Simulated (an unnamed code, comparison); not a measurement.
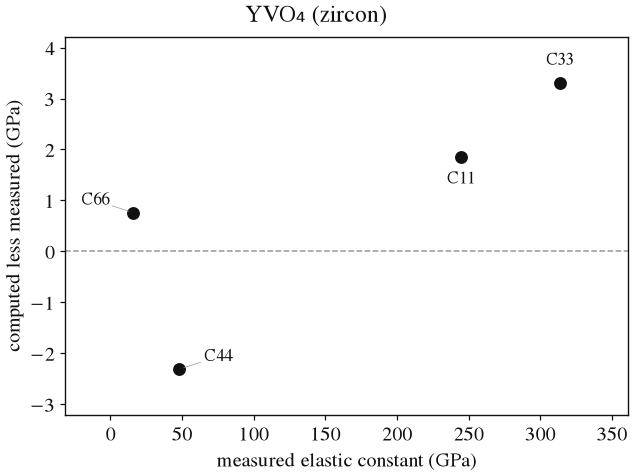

Method: density functional and related methods for the ideal system with static nuclei, beside a published experiment (unnamed code).

- measurement temperature: 300 K
- method: PBEsol
- wave cutoff: 420 eV
- k mesh: 6x6x6

Structure:
```yaml
crystal:
  lattice:
    - [-3.55000, 3.55000, 3.13500]
    - [3.55000, -3.55000, 3.13500]
    - [3.55000, 3.55000, -3.13500]
  atoms:
    - { symbol: Y, position: [0.00000, 0.00000, 0.00000] }
    - { symbol: Y, position: [0.75000, 0.25000, 0.50000] }
    - { symbol: V, position: [0.50000, 0.50000, 0.00000] }
    - { symbol: V, position: [0.25000, 0.75000, 0.50000] }
    - { symbol: O, position: [0.54000, 0.35000, 0.19000] }
    - { symbol: O, position: [0.10000, 0.41000, 0.31000] }
    - { symbol: O, position: [0.16000, 0.35000, 0.81000] }
    - { symbol: O, position: [0.10000, 0.79000, 0.69000] }
    - { symbol: O, position: [0.21000, 0.90000, 0.31000] }
    - { symbol: O, position: [0.65000, 0.46000, 0.81000] }
    - { symbol: O, position: [0.59000, 0.90000, 0.69000] }
    - { symbol: O, position: [0.65000, 0.84000, 0.19000] }
```

**Figure.** Comparison of calculated and measured values of the elastic constant for YVO₄ (zircon), space group I4_1/amd (No. 141). The deviations are plotted against the measured values.

The measurement: ultrasonic (literature); bulk crystal.

Where a cell is printed it is the start; the values come from the cell relaxed at the level named.

The mean deviation, computed less measured, is 0.9 GPa and the mean absolute deviation 2.1 GPa. The largest miss is that of C33: 317.0 computed against 313.7 GPa measured. The values, computed (measured): C11 246.3 (244.5); C33 317.0 (313.7); C44 45.9 (48.2); C66 17.0 (16.2).

Caveats: measured value quoted from an earlier experiment.

Notes kept with the whole set of runs made for this paper; some concern runs or levels that aren't shown here:
- A check of the database entry that serves as start cell says: differs from other determinations; not checked by hand. It is no reference to that extent; relaxed levels don't depend on it.
- Plain PBE (with or without D3, U or spin-orbit coupling) is not among the levels shown.

Run times: 3 of the runs behind this (unnamed code; inputs of 12 atoms) took 17 s to 17 min of wall time each, on 4 threads of various AMD EPYC and Arm Neoverse processors. Among them: PBEsol cell relaxation, 17 s; PBEsol elastic-constant run, 17 min. Launch command: `dft run input.yaml --threads 4 --pin off --max-ram 10240MiB --backend cpu --events-out ev --progress --plain --runs-dir out`. This isn't a like-for-like benchmark. The hosts were shared, and the unnamed code was a development build.
